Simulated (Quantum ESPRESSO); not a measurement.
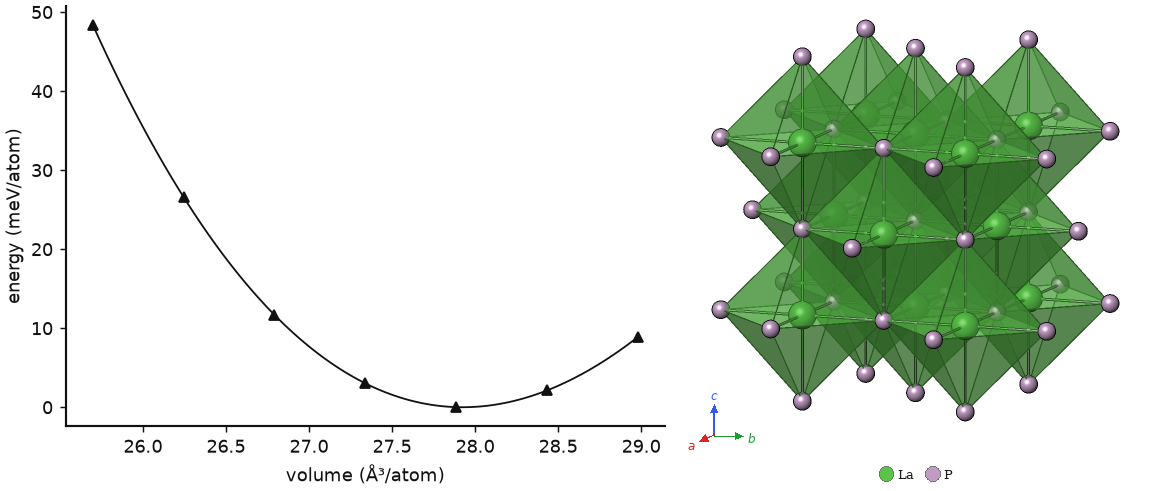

Plotted: energy against volume for LaP, space group Fm-3m (No. 225). The conventional cell is drawn beside the plot.

Starting cell:
```cif
data_structure
_symmetry_space_group_name_H-M 'P 1'
_symmetry_Int_Tables_number 1
_cell_length_a 4.2603
_cell_length_b 4.2603
_cell_length_c 4.2603
_cell_angle_alpha 60.000
_cell_angle_beta 60.000
_cell_angle_gamma 60.000
_cell_volume 54.68
loop_
_atom_site_label
_atom_site_type_symbol
_atom_site_fract_x
_atom_site_fract_y
_atom_site_fract_z
_atom_site_occupancy
La1 La 0.00000 0.00000 0.00000 1
P1 P 0.50000 0.50000 0.50000 1
```

Calculation (Quantum ESPRESSO 7.5): plane-wave DFT, no spin polarisation; energies at scaled volumes of the given cell, shape and fractions fixed, counted from the fit's minimum, third-order Birch-Murnaghan fit. Level: r2SCAN.

```csv
setting,value
k mesh,6×6×6
occupations,Fermi–Dirac
smearing width,0.05 eV
potentials,SG15 PBE 1.2
wave cutoff,952.4 eV
density cutoff,3810 eV
```

From this curve and the settings, what does the calculation give for the pressure at the same points?

The pressure falls from 7.46 GPa at volume 25.70 Å³/atom to −2.62 GPa at 28.98 Å³/atom, and changes sign near 27.92 Å³/atom.

| volume (Å³/atom) | pressure (GPa) |
| --- | --- |
| 25.70 | 7.46 |
| 26.25 | 5.34 |
| 26.79 | 3.41 |
| 27.34 | 1.68 |
| 27.89 | 0.10 |
| 28.43 | −1.33 |
| 28.98 | −2.62 |

Limits of the calculation: potentials made for another functional.

Cost: a run of the r2SCAN equation of state behind this (2 atoms in its input) needed 19 min on 4 MPI ranks of AMD EPYC 7R43 (Zen 3). The command was `OMP_NUM_THREADS=1 mpirun -n 4 pw.x -nk 4 -in pw.in > pw.out`. The host was shared with other jobs.
